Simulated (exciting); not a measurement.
# Energy of AlRh along an even scaling of the cell

System: AlRh (Pm-3m, 2 atoms in the cell).
Method: Kohn-Sham DFT of a periodic cell, PBEsol, all-electron LAPW+lo, shipped species files, no spin polarisation (exciting sodium).

The 7 runs differ only in the geometry, by an even scaling of the cell at fixed fractional positions. The structure derives from a Materials Project entry.

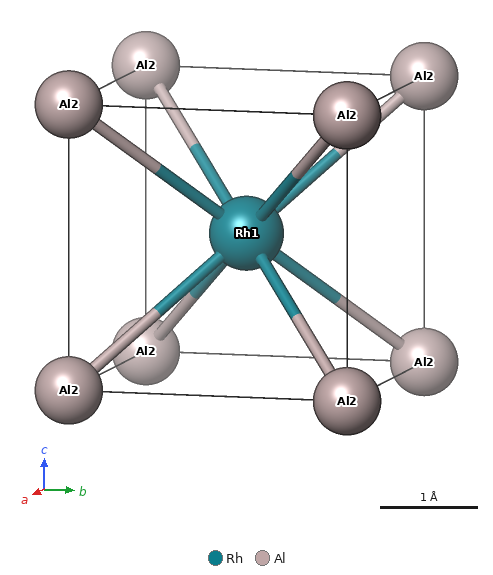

Figure 1. The structure of run 4 (ball-and-stick view of the cell of the calculation, seen slightly off an axis; atoms are numbered from 1 in the order of the input).

**Input of run 4**
```
<input>
  <title>AlRh</title>
  <structure speciespath="./" tshift="false">
    <crystal scale="1">
      <basevect>5.626324052994 0.000000000000 0.000000000000</basevect>
      <basevect>0.000000000000 5.626324052994 0.000000000000</basevect>
      <basevect>0.000000000000 0.000000000000 5.626324052994</basevect>
    </crystal>
    <species speciesfile="Rh.xml" rmt="2.3">
      <atom coord="0.500000000000 0.500000000000 0.500000000000"/>
    </species>
    <species speciesfile="Al.xml" rmt="2">
      <atom coord="0.000000000000 0.000000000000 0.000000000000"/>
    </species>
  </structure>
  <groundstate do="fromscratch" ngridk="9 9 9" rgkmax="7.8" gmaxvr="14" lmaxapw="10" lmaxmat="10" lmaxvr="8" xctype="GGA_PBE_SOL" stype="Fermi Dirac" swidth="0.00183747" nempty="14" ValenceRelativity="iora*" epsengy="1e-05" epspot="1e-05" maxscl="60" tforce="true" outputlevel="normal"/>
  <properties>
    <chargedensityplot>
      <plot3d>
        <box grid="15 15 15">
          <origin coord="0 0 0"/>
          <point coord="1 0 0"/>
          <point coord="0 1 0"/>
          <point coord="0 0 1"/>
        </box>
      </plot3d>
    </chargedensityplot>
    <elfplot>
      <plot3d>
        <box grid="15 15 15">
          <origin coord="0 0 0"/>
          <point coord="1 0 0"/>
          <point coord="0 1 0"/>
          <point coord="0 0 1"/>
        </box>
      </plot3d>
    </elfplot>
    <exccplot>
      <plot3d>
        <box grid="15 15 15">
          <origin coord="0 0 0"/>
          <point coord="1 0 0"/>
          <point coord="0 1 0"/>
          <point coord="0 0 1"/>
        </box>
      </plot3d>
    </exccplot>
  </properties>
</input>
```

Command:
```bash
OMP_NUM_THREADS=1 exciting_smp
```

Run 6 has the same physical settings and fractional positions; its lattice vectors (Å) are:
```
   3.016502    0.000000    0.000000
   0.000000    3.016502    0.000000
   0.000000    0.000000    3.016502
```

**Results, with one run withheld**

| run | volume per atom (Å³) | free energy per atom, from the lowest run given (meV) |
| --- | --- | --- |
| 1 | 12.404 | 29.56 |
| 2 | 12.668 | 11.60 |
| 3 | 12.932 | 1.91 |
| 4 | 13.196 | 0.00 |
| 5 | 13.460 | 5.09 |
| 6 | 13.724 | ? |
| 7 | 13.988 | 32.95 |

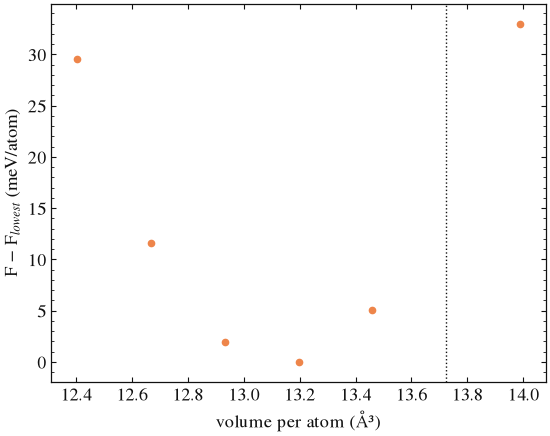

Figure 2. Free energy per atom of the runs given; the dotted line marks run 6.

Fit the runs given and predict run 6.

A cubic polynomial in V^(−2/3) (the Birch–Murnaghan form), fitted to the 6 runs given, misses them by at most 0.08 meV per atom. With x = V^(−2/3) − 0.18003 Å⁻², it reads F = −0.055158 + 467.08 x + 6.089e+05 x² + 4.113e+05 x³ (meV per atom). At run 6 it gives 16.20 meV per atom, and the run itself gives 16.38. The fit has its minimum at 13.133 Å³ per atom, where V d²F/dV² gives 213 GPa: the bulk modulus at this level, since symmetry fixes the shape and the positions.

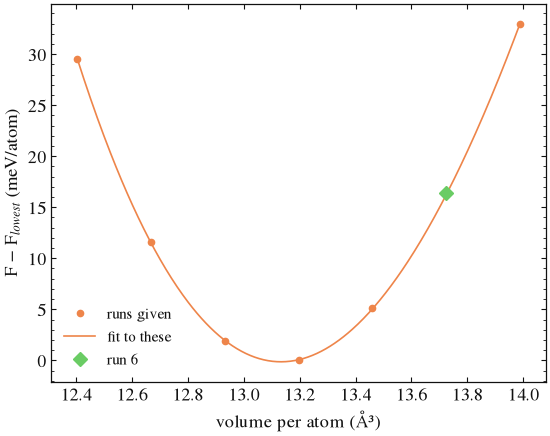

Figure 3. The fit and the withheld run.

**Some lines of the output (run 6)**
```
[...]
 DOS at Fermi energy (states/Ha/cell)       :         7.87350082
 Absolute change in total energy   (target) :  0.271678E-04  ( 0.100000E-04)
 Total energy                               :     -5025.33659266
 Fermi energy                               :         0.39063729
 DOS at Fermi energy (states/Ha/cell)       :         7.87349256
 Absolute change in total energy   (target) :  0.218907E-04  ( 0.100000E-04)
 Total energy                               :     -5025.33659337
 DOS at Fermi energy (states/Ha/cell)       :         7.87349259
 Absolute change in total energy   (target) :  0.709774E-06  ( 0.100000E-04)
 Total energy                               :     -5025.33659341
 DOS at Fermi energy (states/Ha/cell)       :         7.87349272
 Absolute change in total energy   (target) :  0.384707E-07  ( 0.100000E-04)
 Total energy                               :     -5025.33659335
 DOS at Fermi energy (states/Ha/cell)       :         7.87349280
```

Wall time of the runs with 2 atoms in the input: PBEsol equation of state (6 runs), 35 to 42 s each; PBEsol single point, 48 s. They ran on one thread of Intel Xeon Platinum 8488C (Sapphire Rapids). The times give a sense of scale, and aren't a controlled comparison. The hosts were shared, so the times are rough.
